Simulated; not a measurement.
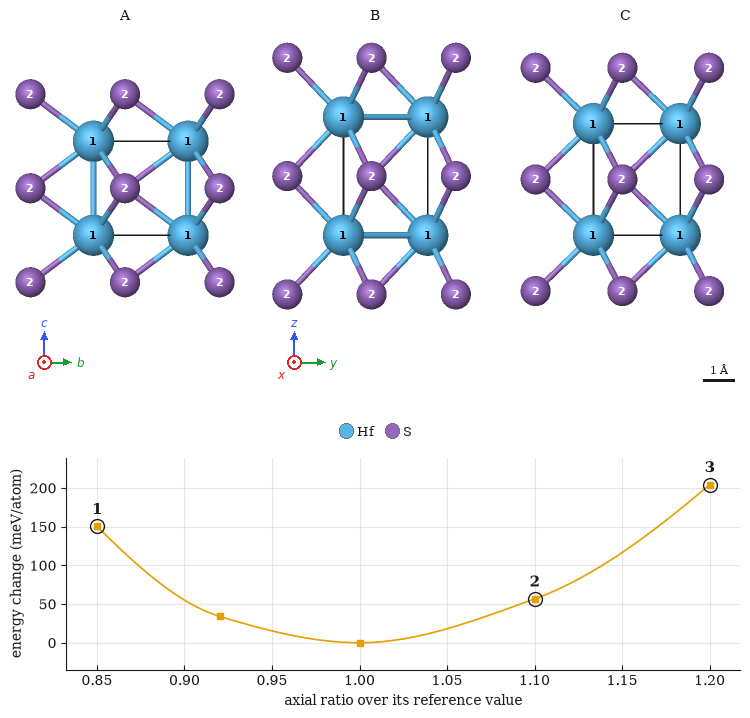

A scan of solid HfS (P-6m2): the ratio of the cell's length along z to its lengths across, counted as 1 for the reference, is changed at fixed volume (a c/a path), with the atoms kept at their fractional coordinates. x, y and z are the Cartesian axes of the input. The frames are shuffled; the numbered points of the plot belong to them. The picture is a ball-and-stick view of the cell of the calculation, seen along the a axis.

These are results of DFT LDA, scalar-relativistic, plane waves, PAW, not measurements. Set-up: plane-wave cutoff 420 eV; k-point mesh 18 × 18 × 16; occupations gaussian; smearing width 0.15 eV; no spin polarisation. Energies (free energies at the smearing named) are counted from the cell as listed in its source, which wasn't relaxed.

**Which frame belongs to which numbered point?**

Point 1 is frame A (the relative ratio 0.85, 150.2 meV/atom); 2 is frame C (the relative ratio 1.10, 56.6 meV/atom); 3 is frame B (the relative ratio 1.20, 204.3 meV/atom). Of the computed points the lowest is at the relative ratio 1.00, 0.0 meV/atom. The end points stand at 150.2 meV/atom (0.85) and 204.3 meV/atom (1.20). The unrelaxed reference is under a pressure of −7.1 GPa. The distortion keeps the space group P-6m2. At the relative ratio 1.20 the cell of the drawing goes a 3.385 → 3.186 Å, b 3.385 → 3.186 Å, c 3.429 → 3.872 Å.

Run times: 5 of the runs behind this (LDA single point; inputs of 2 atoms) took 16 to 21 s of wall time each (median 17 s), on one thread (processor not recorded). The program was a development build.
